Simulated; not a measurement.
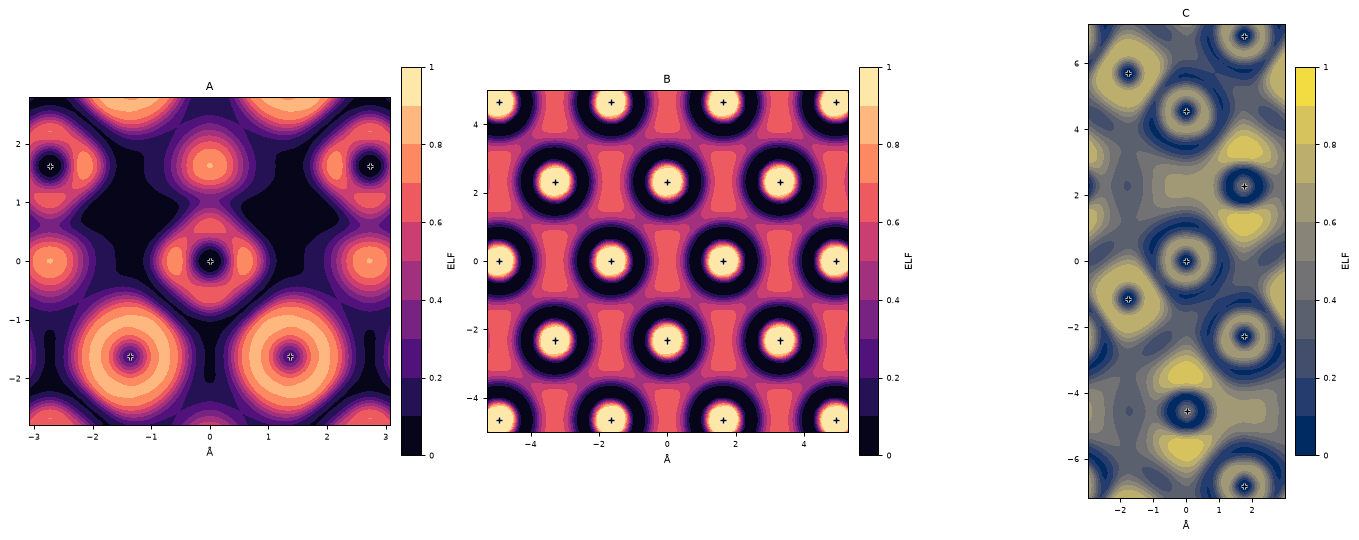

The electron localisation function of 3 systems, each on a plane through atoms (crosses mark nuclei in the plane).

All numbers below come from an electronic-structure code, DFT PBEsol, scalar-relativistic, plane waves, PAW.

System 1: Ti2AlC, the (100) plane of the conventional cell. Space group Cmcm; a structure from a database of computed crystals, not necessarily the ambient phase; changed on purpose from its base cell (uniaxial strain along a, b, c and atoms relaxed: -1.5 %); computed without spin polarisation.

```xyz
16
Lattice="2.9923 0.0010 0.0000 0.0018 5.2753 0.0000 0.0000 0.0000 13.6739" Properties=species:S:1:pos:R:3 pbc="T T T"
Ti    0.0015    1.7569    1.1408
Ti    1.4985    4.3951    1.1408
Ti    1.4971    0.8839    7.9778
Ti    0.0018    3.5210    7.9778
Ti    1.4971    0.8839   12.5331
Ti    0.0018    3.5210   12.5331
Ti    0.0015    1.7569    5.6961
Ti    1.4985    4.3951    5.6961
Al    0.0006    1.7779   10.2554
Al    1.4976    4.4161   10.2554
Al    1.4979    0.8628    3.4185
Al    0.0026    3.5000    3.4185
C     0.0007    0.0013    0.0000
C     1.4978    2.6395    0.0000
C     0.0007    0.0013    6.8370
C     1.4978    2.6395    6.8370
```

System 2: TiO, the (110) plane of the conventional cell. Space group P6₃/mmc; a structure from a database of computed crystals, not necessarily the ambient phase; computed without spin polarisation.

```xyz
4
Lattice="2.8188 0.0000 0.0000 -1.4094 2.4411 0.0000 0.0000 0.0000 5.4563" Properties=species:S:1:pos:R:3 pbc="T T T"
Ti    0.0000    1.6274    1.3641
Ti    1.4094    0.8137    4.0922
O     0.0000    0.0000    0.0000
O     0.0000    0.0000    2.7281
```

System 3: Li, the (11̄0) plane of the conventional cell. Space group Im-3m; changed on purpose from its base cell (volume × 0.88); computed pressure about 2 GPa in this cell; computed without spin polarisation.

```
CELL_PARAMETERS angstrom
3.28748 0.00000 0.00000
0.00000 3.28748 0.00000
0.00000 0.00000 3.28748
ATOMIC_POSITIONS crystal
Li 0.00000 0.00000 0.00000
Li 0.50000 0.50000 0.50000
```

### Match each panel to its system.

Panel A is system 2, TiO: the plane holds Ti and O. Ti–O (2.12 Å): the ELF peaks at about 0.80 in the valence shell of O, 0.6 Å from its nucleus, and is about 0.10 at the midpoint: no localised pair shows between them. Panel B is system 3, Li: the plane holds Li. Li–Li (2.85 Å): the ELF is about 0.50 at the midpoint. Panel C is system 1, Ti2AlC: the plane holds Ti, Al and C. Ti–C (2.09 Å): the ELF peaks at about 0.75 in the valence shell of C, 0.7 Å from its nucleus, and is about 0.25 at the midpoint.

Wall time of the runs: PBEsol single point, 3.1 s on one thread; PBEsol cell relaxation (2 runs, 4 to 8 atoms), 16 s to 4.7 min each on 1 to 2 threads. They ran on Intel Xeon 6975P-C (Granite Rapids) or Intel Xeon at 2.5 GHz (Skylake/Cascade Lake). Launch command of the longest: `dft run input.yaml --threads 2 --pin off --max-ram 5120MiB --backend cpu --events-out ev --progress --plain --runs-dir out`. The times give a sense of scale, and aren't a controlled comparison. The hosts were shared with other jobs. The program was a development build.
